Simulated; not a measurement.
# Run report: Ti2O3, band-structure calculation (part 2 of 2)

Ti2O3 (Pnma, 20 atoms in the cell); DFT r2SCAN, scalar-relativistic, plane waves, PAW, no spin polarisation; cutoff 500 eV, 6×12×6 k-mesh, Gaussian smearing of 0.02 eV. The structure derives from a Materials Project entry.

## Output, continued
```
  k-point 2: bands = ["-45.1219", "-45.1200", "-45.1121", "-45.1118", "-44.6806", "-44.6792", "-44.6712", "-44.6705", "-20.4767", "-20.4737", "-20.4529", "-20.4396", "-20.3597", "-20.3424", "-20.3011", "-20.2965", "-20.2288", "-20.2267", "-20.2163", "-20.2158", "-20.0412", "-19.9991", "-19.9554", "-19.9488", "-19.8997", "-19.8955", "-19.8857", "-19.8638", "-19.5064", "-19.5050", "-19.4934", "-19.4927", "-6.9504", "-6.5354", "-5.8373", "-5.8347", "-5.6156", "-5.5450", "-5.3690", "-5.1187", "-4.9838", "-4.9697", "-4.9642", "-4.8548", "6.7052", "6.8762", "7.3379", "7.4021", "7.7909", "8.0019", "8.3296", "8.5295", "8.6882", "8.7247", "9.0379", "9.0722", "9.4325", "9.5117", "9.7322", "9.7812", "9.8676", "9.8952", "9.9870", "10.0951", "10.3680", "10.4159", "10.4375", "10.4822", "10.6918", "10.7253", "10.7796", "10.9210", "10.9539", "11.1567", "11.5511", "11.5589", "11.6034", "11.7879", "11.9703", "12.0828", "13.9571", "14.4983", "14.8081", "15.0029", "16.0810", "16.2338", "16.5842", "16.6030", "16.6935", "16.8939", "17.0271", "17.0413", "17.1398", "17.1595", "17.1679", "17.2197", "17.2475", "17.3115", "17.5751", "17.5965", "17.6292", "17.7373", "17.7638", "17.7707", "17.9467", "18.0567", "18.0882", "18.1062", "18.3756", "18.4187", "18.6358", "18.8475", "18.9049", "19.1437", "19.2554", "19.2753", "19.3722", "19.3782", "19.6924", "19.7804", "21.9917", "22.9431", "23.8996", "24.0842", "25.8753", "25.8967", "26.1467", "26.3972", "27.5250", "28.1918", "28.4641", "28.5707", "29.1942", "29.2476"]
  k-point 111: bands = ["-45.0514", "-45.0514", "-45.0514", "-45.0514", "-44.6189", "-44.6189", "-44.6189", "-44.6189", "-20.8491", "-20.8491", "-20.8491", "-20.8491", "-20.3110", "-20.3110", "-20.3110", "-20.3110", "-20.1648", "-20.1648", "-20.1648", "-20.1648", "-19.9816", "-19.9816", "-19.9816", "-19.9816", "-19.9393", "-19.9393", "-19.9393", "-19.9393", "-19.8517", "-19.8517", "-19.8517", "-19.8517", "-5.4935", "-5.4935", "-5.4935", "-5.4935", "-5.3212", "-5.3212", "-5.3212", "-5.3212", "-5.0290", "-5.0290", "-5.0290", "-5.0290", "7.2692", "7.2692", "7.2692", "7.2692", "7.6241", "7.6241", "7.6241", "7.6241", "7.8858", "7.8858", "7.8858", "7.8858", "8.7064", "8.7064", "8.7064", "8.7064", "9.4090", "9.4090", "9.4090", "9.4090", "10.1657", "10.1657", "10.1657", "10.1657", "10.4441", "10.4441", "10.4441", "10.4441", "10.8739", "10.8739", "10.8739", "10.8739", "11.3672", "11.3672", "11.3672", "11.3672", "14.9942", "14.9942", "14.9942", "14.9942", "17.0772", "17.0772", "17.0772", "17.0772", "17.5983", "17.5983", "17.5983", "17.5983", "17.7193", "17.7193", "17.7193", "17.7193", "17.9765", "17.9765", "17.9765", "17.9765", "18.3624", "18.3624", "18.3624", "18.3624", "18.5886", "18.5886", "18.5886", "18.5886", "19.0158", "19.0158", "19.0158", "19.0158", "19.3394", "19.3394", "19.3394", "19.3394", "19.8635", "19.8635", "19.8635", "19.8635", "25.1092", "25.1092", "25.1092", "25.1092", "27.8019", "27.8019", "27.8019", "27.8019", "29.5309", "29.5309", "29.5309", "29.5309", "30.1548", "30.1548"]
--- Löwdin populations: 20 sites ---
  site symbol       q [e]
     0     Ti     10.9226
     1     Ti     10.9226
     2     Ti     10.9226
     3     Ti     10.9226
     4     Ti     10.8209
     5     Ti     10.8209
     6     Ti     10.8209
     7     Ti     10.8209
     8      O      6.7398
     9      O      6.7398
    10      O      6.7398
    11      O      6.7398
    12      O      6.6915
    13      O      6.6915
    14      O      6.6915
    15      O      6.6915
    16      O      6.6664
    17      O      6.6664
    18      O      6.6664
    19      O      6.6664
  spilling = 0.003780 (of n_electrons = 168.000000)
```

## File populations.tsv
```
# site	symbol	l	j	q
# orbitals = lowdin
# n_electrons = 168.000000
# spilling = 0.003780
0	Ti	0_3S	-	1.915701
0	Ti	0_4S	-	0.454424
0	Ti	1_3P	-	5.988877
0	Ti	2_3D	-	2.563629
1	Ti	0_3S	-	1.915701
1	Ti	0_4S	-	0.454424
1	Ti	1_3P	-	5.988877
1	Ti	2_3D	-	2.563629
2	Ti	0_3S	-	1.915701
2	Ti	0_4S	-	0.454424
2	Ti	1_3P	-	5.988877
2	Ti	2_3D	-	2.563629
3	Ti	0_3S	-	1.915701
3	Ti	0_4S	-	0.454424
3	Ti	1_3P	-	5.988877
3	Ti	2_3D	-	2.563629
4	Ti	0_3S	-	1.913495
4	Ti	0_4S	-	0.445705
4	Ti	1_3P	-	5.988711
4	Ti	2_3D	-	2.472952
5	Ti	0_3S	-	1.913495
5	Ti	0_4S	-	0.445705
5	Ti	1_3P	-	5.988711
5	Ti	2_3D	-	2.472952
6	Ti	0_3S	-	1.913495
6	Ti	0_4S	-	0.445705
6	Ti	1_3P	-	5.988711
6	Ti	2_3D	-	2.472952
7	Ti	0_3S	-	1.913495
7	Ti	0_4S	-	0.445705
7	Ti	1_3P	-	5.988711
7	Ti	2_3D	-	2.472952
8	O	0_2S	-	1.746115
8	O	1_2P	-	4.993720
9	O	0_2S	-	1.746115
9	O	1_2P	-	4.993720
10	O	0_2S	-	1.746115
10	O	1_2P	-	4.993720
11	O	0_2S	-	1.746115
11	O	1_2P	-	4.993720
12	O	0_2S	-	1.736521
12	O	1_2P	-	4.954977
13	O	0_2S	-	1.736521
13	O	1_2P	-	4.954977
14	O	0_2S	-	1.736521
14	O	1_2P	-	4.954977
15	O	0_2S	-	1.736521
15	O	1_2P	-	4.954977
16	O	0_2S	-	1.746048
16	O	1_2P	-	4.920352
17	O	0_2S	-	1.746048
17	O	1_2P	-	4.920352
18	O	0_2S	-	1.746048
18	O	1_2P	-	4.920352
19	O	0_2S	-	1.746048
19	O	1_2P	-	4.920352
```

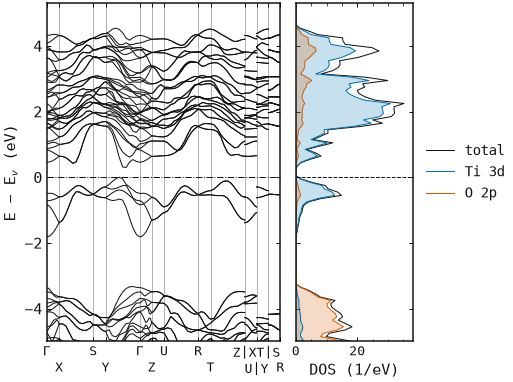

Band structure along Γ–X–S–Y–Γ–Z–U–R–T–Z|X–U|Y–T|S–R and density of states (projected on Löwdin-orthogonalised atomic shells), with energies from the valence-band top. There is a gap of 0.29 eV on this path, indirect, from between Y and Γ to between Y and Γ.

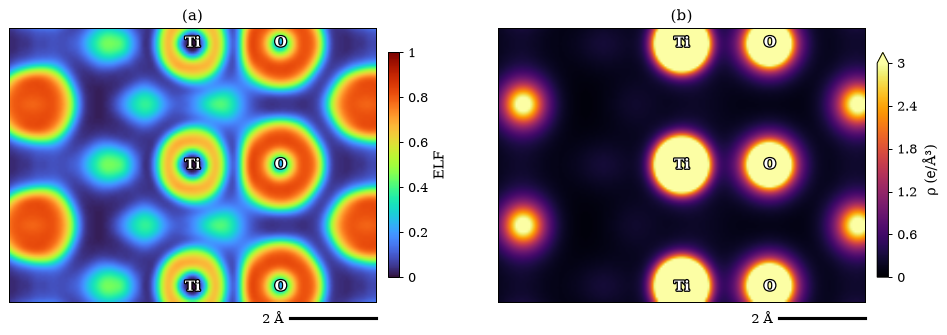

(a) electron localisation function; (b) valence electron density on the (001) plane of the conventional cell. Atoms in the plane: Ti and O. Ti–Ti (2.83 Å): the density is about 0.2 e/Å³ at the midpoint; the ELF is about 0.15 at the midpoint. Ti–O (2.05 Å): ρ at the midpoint is about 0.54 e/Å³; the ELF is about 0.15 at the midpoint. Away from the nuclei the density in this plane falls to 0.06 e/Å³ at its lowest. The strong features right at Ti lie inside the PAW spheres (semicore, d or f shells) and say nothing about bonding. The plotted fields are those of the smooth pseudo-waves, so they aren't physical inside the PAW spheres.

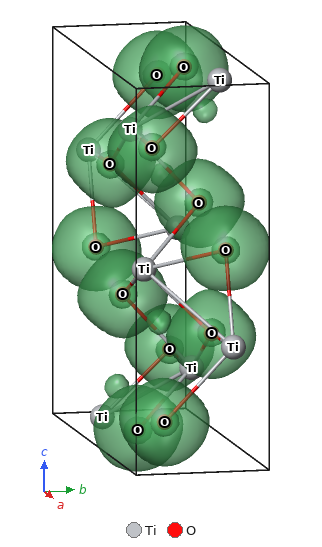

Isosurface of the electron localisation function at 0.6 (green), seen slightly off an axis. Core shells and regions of very low density are left out. Sticks mark near contacts. The outline is the cell set on symmetry axes. Profiles from the grid: Ti–O (1.99 Å): the ELF is about 0.20 at the midpoint. Ti–Ti (2.83 Å): the ELF is about 0.15 at the midpoint.

This output came from the following input.

## Input
```yaml
crystal:
  lattice:
    - [7.8141757358, 0.0, 0.0]
    - [0.0, 2.8314324833, 0.0]
    - [0.0, 0.0, 8.1338508006]
  atoms:
    - { symbol: Ti, position: [0.0309963861, 0.25, 0.6837085581] }
    - { symbol: Ti, position: [0.5309963861, 0.25, 0.8162914419] }
    - { symbol: Ti, position: [0.9690036139, 0.75, 0.3162914419] }
    - { symbol: Ti, position: [0.4690036139, 0.75, 0.1837085581] }
    - { symbol: Ti, position: [0.1963146388, 0.25, 0.0192536073] }
    - { symbol: Ti, position: [0.6963146388, 0.25, 0.4807463927] }
    - { symbol: Ti, position: [0.8036853612, 0.75, 0.9807463927] }
    - { symbol: Ti, position: [0.3036853612, 0.75, 0.5192536073] }
    - { symbol: O, position: [0.9417737549, 0.25, 0.1246584024] }
    - { symbol: O, position: [0.4417737549, 0.25, 0.3753415976] }
    - { symbol: O, position: [0.0582262451, 0.75, 0.8753415976] }
    - { symbol: O, position: [0.5582262451, 0.75, 0.6246584024] }
    - { symbol: O, position: [0.1212343014, 0.25, 0.4471265866] }
    - { symbol: O, position: [0.6212343014, 0.25, 0.0528734134] }
    - { symbol: O, position: [0.8787656986, 0.75, 0.5528734134] }
    - { symbol: O, position: [0.3787656986, 0.75, 0.9471265866] }
    - { symbol: O, position: [0.7932171646, 0.25, 0.8099698104] }
    - { symbol: O, position: [0.2932171646, 0.25, 0.6900301896] }
    - { symbol: O, position: [0.2067828354, 0.75, 0.1900301896] }
    - { symbol: O, position: [0.7067828354, 0.75, 0.3099698104] }
basis:
  ecutwfc: 500
kpoints:
  mp_grid: { grid: [6, 12, 6] }
  band_path:
    path:
      - [[0.0, 0.0, 0.0], [0.5, 0.0, 0.0], [0.5, 0.5, 0.0], [0.0, 0.5, 0.0], [0.0, 0.0, 0.0], [0.0, 0.0, 0.5], [0.5, 0.0, 0.5], [0.5, 0.5, 0.5], [0.0, 0.5, 0.5], [0.0, 0.0, 0.5]]
      - [[0.5, 0.0, 0.0], [0.5, 0.0, 0.5]]
      - [[0.0, 0.5, 0.0], [0.0, 0.5, 0.5]]
      - [[0.5, 0.5, 0.0], [0.5, 0.5, 0.5]]
    npoints: 10
hamiltonian:
  xc: r2scan
scf:
  occupations: { method: gaussian, width: 0.02 }
  n_extra_bands: 50
output:
  forces: true
  stress: true
  eigenvalues: true
  populations: true
  dos: { projected: true, de: 0.02, nscf_kmesh: { grid: [9, 18, 9] } }
  bader: false
  write_density: true
  write_potential: true
  elf: true
  volumetric_format: npy
```

Command:
```bash
dft run input.yaml --threads 4 --pin off --max-ram 10240MiB --backend cpu --events-out ev --progress --plain --runs-dir out
```

## Key numbers

```csv
quantity,value
outcome,converged
space group (tolerance 0.01 Å),Pnma (62)
electrons treated,168
free energy,−26890.1536 eV
Fermi energy,15.673 eV
gap on the k-point mesh,0.34 eV
gap on the band path,0.30 eV
pressure,0.00 GPa
largest force (length of the vector),0.002 eV/Å
hardware,"4 threads of Intel Xeon @ 2.50GHz (Skylake/Cascade Lake), 189 GiB of memory available, shared host"
wall time,7 min (CPU time 27 min)
peak memory,4.7 GiB
```
